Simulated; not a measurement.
# Single-point calculation, with input and output: BN

BN (F-43m, 2 atoms in the cell), computed with DFT LDA, scalar-relativistic, plane waves, PAW, no spin polarisation.

The structure derives from a Materials Project entry. It belongs to a series of runs on one base structure; here: volume × 0.98, shape and atoms relaxed.

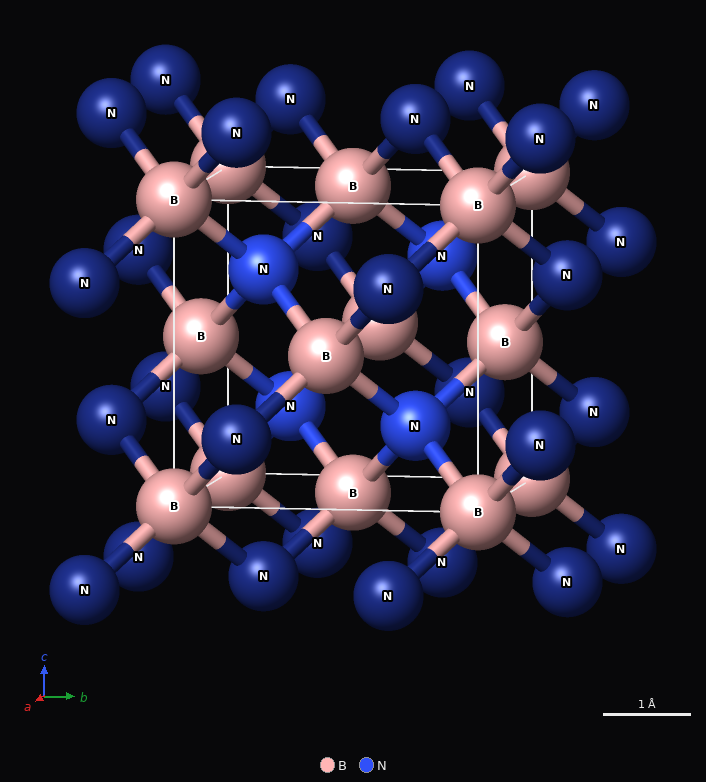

Figure 1. The input geometry (ball-and-stick view of the cell 4 times as large as that of the calculation, set on its symmetry axes, seen slightly off an axis; neighbours outside the cell are drawn fainter). Near neighbours in the crystal (not all of them lie inside the picture): B has 4 N at 1.54 Å; N has 4 B at 1.54 Å.

**Results in brief**

```json
{"quantity": "outcome", "value": "converged"}
{"quantity": "space group (tolerance 0.01 Å)", "value": "F-43m (216)"}
{"quantity": "electrons treated", "value": "8"}
{"quantity": "free energy", "value": "−526.4628 eV"}
{"quantity": "Fermi energy", "value": "11.727 eV"}
{"quantity": "gap on the k-point mesh", "value": "4.42 eV"}
{"quantity": "pressure", "value": "8.42 GPa"}
{"quantity": "largest force (length of the vector)", "value": "under 0.001 eV/Å"}
{"quantity": "hardware", "value": "1 thread of AMD EPYC 7571, 64 GiB of memory available, shared host"}
{"quantity": "wall time", "value": "2.7 s"}
{"quantity": "peak memory", "value": "0.31 GiB"}
```

The cell is under a pressure of 8.4 GPa at this level, so it is not at its volume of zero pressure.

**Input**
```yaml
crystal:
  lattice:
    - [0.0, 1.7782587952, 1.7782587952]
    - [1.7782587952, 0.0, 1.7782587952]
    - [1.7782587952, 1.7782587952, 0.0]
  atoms:
    - { symbol: B, position: [0.0, 0.0, 0.0] }
    - { symbol: "N", position: [0.75, 0.75, 0.75] }
basis:
  ecutwfc: 420
kpoints:
  mp_grid: { grid: [12, 12, 12] }
hamiltonian:
  xc: lda
scf:
  occupations: { method: fixed }
output:
  forces: true
  stress: true
  eigenvalues: true
  write_density: true
  write_potential: true
  elf: true
  volumetric_format: npy
```

Run as:
```bash
dft run input.yaml --threads 1 --pin off --max-ram 3072MiB --backend cpu --events-out ev --progress --plain --runs-dir out
```

**What the program printed**
```
Engine: dft, x86_64-unknown-linux-gnu
Pseudopotentials: kind: paw
Pseudopotential: B, paw, valence charge 3, recommended cutoff 420 eV (normal), B.paw
Pseudopotential: N, paw, valence charge 5, recommended cutoff 420 eV (normal), N.paw
Functional definition: SPW92
  exchange = slater_x
  correlation = pw_c
Crystal: 2 atoms, lattice volume = 11.246 Å³
Basis set: ecut = 420 eV, 229 PW (Γ)
Bands: 8, of which v1, the nominal top of the filled ones, is band 4 counted from 1 (3 counted from 0)
Symmetry: 24 space group operations
Space group: F-43m (ITA 216), of the structure as read, at distance tolerance 2.2e-5 Å
k-points: 72 of 1728 (time reversal used)
Non-local potential: B, projectors of the file, l = 0: 2, l = 1: 2, l = 2: 1
Non-local potential: N, projectors of the file, l = 0: 2, l = 1: 2, l = 2: 1
PAW form: soft (Blöchl's): semilocal exchange-correlation on the pseudo side does not see the compensation charge
PAW frozen core: B, regenerated for the run's functional, and the local potential with it (the file was generated under x = pbe(κ = 0.804, μ = 0.2195149727645171), c = pbe(β = 0.06672455060314922))
PAW frozen core: N, regenerated for the run's functional, and the local potential with it (the file was generated under x = pbe(κ = 0.804, μ = 0.2195149727645171), c = pbe(β = 0.06672455060314922))
PAW one-centre angular grid: B, 110 points (default); XC on 64 Gauss nodes
PAW one-centre angular grid: N, 110 points (default); XC on 64 Gauss nodes
Initial density: superposition of atomic densities (neutral atoms: chi_scale 0, normalization atom), corrected by the library's trained network
Initial wavefunctions: pseudopotential atomic-orbital guess
Functional: x = slater, c = lda
SCF iter   1: F=—  HF=-526.464648 eV  |F-HF|=—  |Δ(HF+E_count)|=         —  Δρ=8.50e-3  dr2=5.99e-3  ethr=1.77e-3  ⟨swp⟩=3.9  Hψ=3284  notcnv=0  defer=111
preconditioner: auto → none  [insulator: Δε(μ)=4.349 eV  Ē_g=20.522 eV  n_scr=0 (ndim 8)  ℏωp=31.3 eV  f_vac=0.000  ε∞_Penn≈3.3]
SCF iter   2: F=—  HF=-526.462925 eV  |F-HF|=—  |Δ(HF+E_count)|=   1.72e-3  Δρ=3.39e-3  dr2=4.76e-4  ethr=7.49e-5  ⟨swp⟩=2.1  Hψ=1335  notcnv=0  defer=134
SCF iter   3: F=—  HF=-526.462779 eV  |F-HF|=—  |Δ(HF+E_count)|=   1.46e-4  Δρ=1.44e-3  dr2=7.20e-5  ethr=5.95e-6  ⟨swp⟩=2.8  Hψ=973  notcnv=0  defer=137
SCF iter   4: F=—  HF=-526.462758 eV  |F-HF|=—  |Δ(HF+E_count)|=   2.11e-5  Δρ=2.43e-4  dr2=1.95e-6  ethr=9.00e-7  ⟨swp⟩=1.0  Hψ=576  notcnv=0  defer=2
iter 5 did not close the SCF: its close was put off for the readings that it lacked (scf_convergence_deferred on its scf_iter line)
SCF iter   5: F=-526.462757 eV  HF=-526.462757 eV  |F-HF|=1.72e-9  |Δ(HF+E_count)|=   4.37e-7  Δρ=1.66e-5  dr2=1.15e-8  ethr=2.44e-8  ⟨swp⟩=1.5  Hψ=711  notcnv=0  defer=4
SCF iter   6: F=-526.462757 eV  HF=-526.462757 eV  |F-HF|=1.52e-11  |Δ(HF+E_count)|=   2.26e-9  Δρ=1.35e-6  dr2=5.21e-11  ethr=1.43e-10  ⟨swp⟩=6.7  Hψ=3618  notcnv=0
SCF 1 converged in 6 iterations: F = -526.462757 eV  dr2 = 5.21e-11
  greatest PAW one-centre occupation: 0.784 electrons in one spin orbital (limit 2), on the N atom at site 1 (counted from 0), in its partial waves of l = 0
```

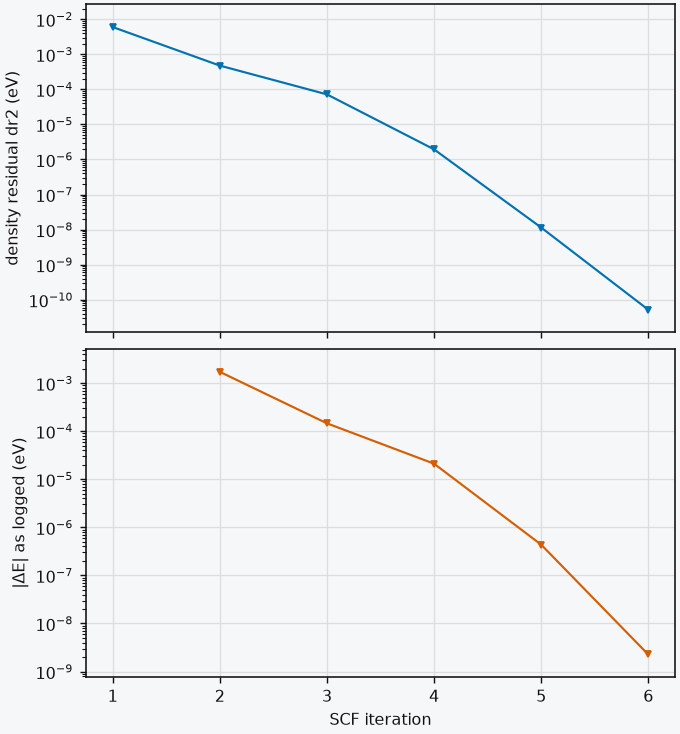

Figure 2. Convergence of the self-consistent field: density residual dr2 and size of the energy change against the SCF iteration. The residual falls at every step.

```
SCF converged after 6 iterations
Free energy (F): -526.462757 eV
Harris-Foulkes:  -526.462757 eV  (|F-HF|=1.52e-11)
Internal energy: -526.462757 eV  (E = F + TS)
E sigma→0 (E₀):  -526.462757 eV
Fermi energy:    11.727195 eV
--- Per-component energies (eV) ---
  E_band       = 29.211791
  E_kinetic    = 188.111453
  E_local      = -171.795072  (includes V_loc(G=0)·N_el)
  E_nonlocal   = 58.984790
  E_hartree    = 47.358216
  E_xc         = -93.296168
  E_vxc        = -116.496850  (∫ρ·V_xc dr)
  E_paw        = -191.674122  (= ΣΔE_a)
  E_vpaw       = -24.309015  (= ΣTr[D̂ρ^β])
  E_aug_tail   = 0.000098  (compensation charges beyond the density's cutoff)
  E_ewald      = -364.277829
  E_core_change = 0.125878  (= ΣΔE_core)
  E_smearing   = -0.000000  (= −TS)
  E_closure    = 0.000000  (closes the sum)
  Σ components = -526.462757   (vs F -526.462757, Δ=0.00e0)
--- Forces (eV/Å), atoms counted from 1 ---
  atom   1  B     -0.00000000     0.00000000    -0.00000000
  atom   2  N      0.00000000     0.00000000    -0.00000000
  max |Σ_I F_I| component: 5.09e-16 eV/Å
--- Stress (GPa, compression-positive) ---
        8.417033      -0.000000      -0.000000
       -0.000000       8.417033       0.000000
       -0.000000       0.000000       8.417033
  P = ⅓ Tr σ = 8.4170 GPa (84.170 kbar)
--- Band table (eV; the first three rows and the last of 72) ---
  k-point 0: bands = ["-8.9143", "11.7272", "11.7272", "11.7272", "20.6534", "20.6534", "20.6534", "22.9383"]
  k-point 1: bands = ["-8.7379", "10.7907", "11.5351", "11.5351", "20.9423", "20.9423", "20.9433", "23.4435"]
  k-point 2: bands = ["-8.2146", "8.6292", "11.0696", "11.0696", "21.4193", "21.6091", "21.6091", "24.6494"]
  k-point 71: bands = ["-2.5806", "4.0080", "4.3254", "4.8142", "21.3801", "25.5389", "26.2821", "27.1568"]
```

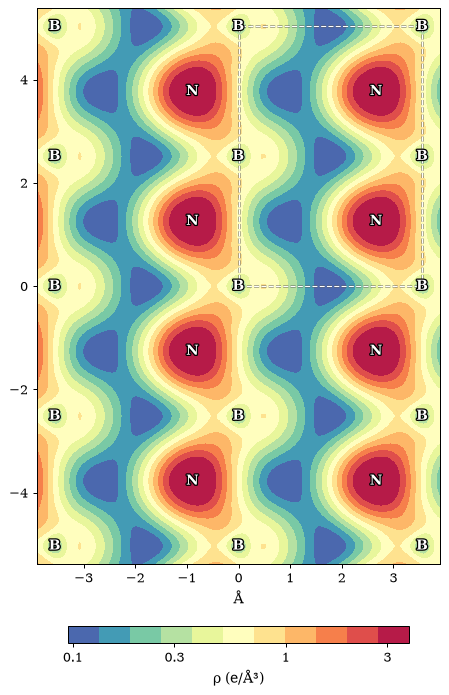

Figure 3. Valence pseudo-density on the (110) plane of the conventional cell. The section cuts through B and N sites. B–N (1.54 Å): the density is about 1.5 e/Å³ at the midpoint. Away from the nuclei the density in this plane falls to 0.09 e/Å³ at its lowest. The plotted fields are those of the smooth pseudo-waves, so they aren't physical inside the PAW spheres.

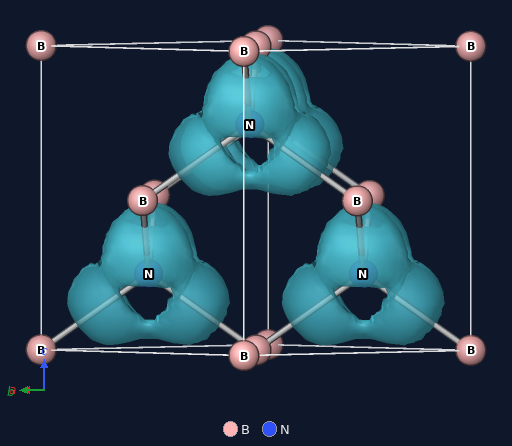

Figure 4. Isosurface of the ELF at 0.75 (cyan), seen at an oblique angle. Only the valence region is drawn (cores and ρ < 0.01 e/Å³ removed). Sticks mark near contacts. The outline is the cell set on symmetry axes. Profiles from the grid: B–N (1.54 Å): the ELF peaks at about 0.95 between the atoms, which marks a shared but strongly polarised pair.
